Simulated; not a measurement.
Read the following structure.

```cif
data_structure
_symmetry_space_group_name_H-M 'P 1'
_symmetry_Int_Tables_number 1
_cell_length_a 4.1324
_cell_length_b 4.1324
_cell_length_c 8.4276
_cell_angle_alpha 90.000
_cell_angle_beta 90.000
_cell_angle_gamma 90.000
_cell_volume 143.92
loop_
_atom_site_label
_atom_site_type_symbol
_atom_site_fract_x
_atom_site_fract_y
_atom_site_fract_z
_atom_site_occupancy
Ba1 Ba 0.50000 0.00000 0.65228 1
Ba2 Ba 0.00000 0.50000 0.34772 1
Hf1 Hf 0.00000 0.50000 0.91539 1
Hf2 Hf 0.50000 0.00000 0.08461 1
N1 N 0.50000 0.00000 0.31903 1
N2 N 0.00000 0.50000 0.68097 1
N3 N 0.50000 0.50000 0.00000 1
N4 N 0.00000 0.00000 0.00000 1
```

### Describe what this structure looks like.

The stoichiometry is BaHfN₂. Space group P4/nmm (No. 129), lattice primitive tetragonal. With Z = 2, the cell contains 2 Ba, 2 Hf, 4 N. Every Ba atom has nine N at 2.81 to 3.59 Å as neighbours. Hf is coordinated by five N at 1.98 to 2.19 Å. N takes two kinds of site: 2c with five Ba and one Hf in a distorted octahedral arrangement (2.81 to 2.93 Å to Ba, 1.98 Å to Hf); 2a with four Ba and four Hf (3.59 Å to Ba, 2.19 Å to Hf). Some metal-metal contacts may not be counted. With all bonds counted the structure is a three-dimensional framework. Leaving out the bonds to Ba, what remains is HfN2 layers parallel to (001).

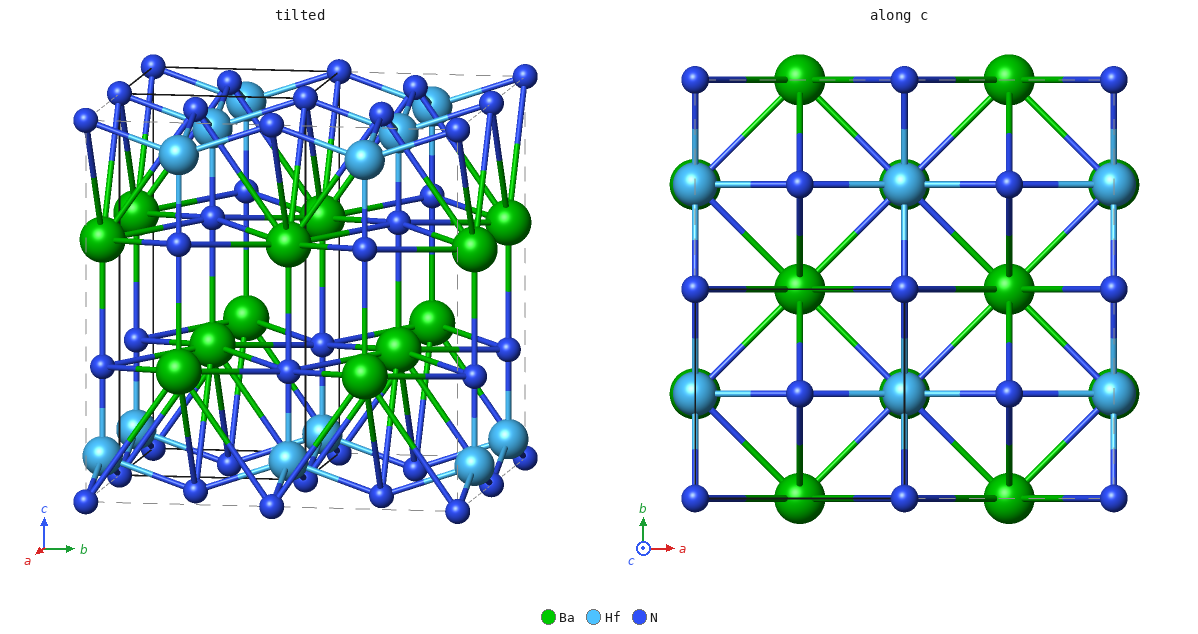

Ball-and-stick representation of a periodic structure, projected slightly off an axis and along the c axis. The drawing covers 2×2×1 cells, and the solid lines enclose one conventional unit cell.

The structure was taken from a structure listed in the Materials Project. Earlier steps of the study may have refined or changed the cell and positions. An electronic-structure calculation with the program was run on it.

Time and hardware: the r2SCAN single point behind this (8 atoms in its input) took 7.7 s of wall time on 2 threads of AMD EPYC 7R43 (Zen 3). The command was `dft run input.yaml --threads 2 --pin off --max-ram 4096MiB --backend cpu --events-out ev --progress --plain --runs-dir out`. The host was shared, and the program was a development build.
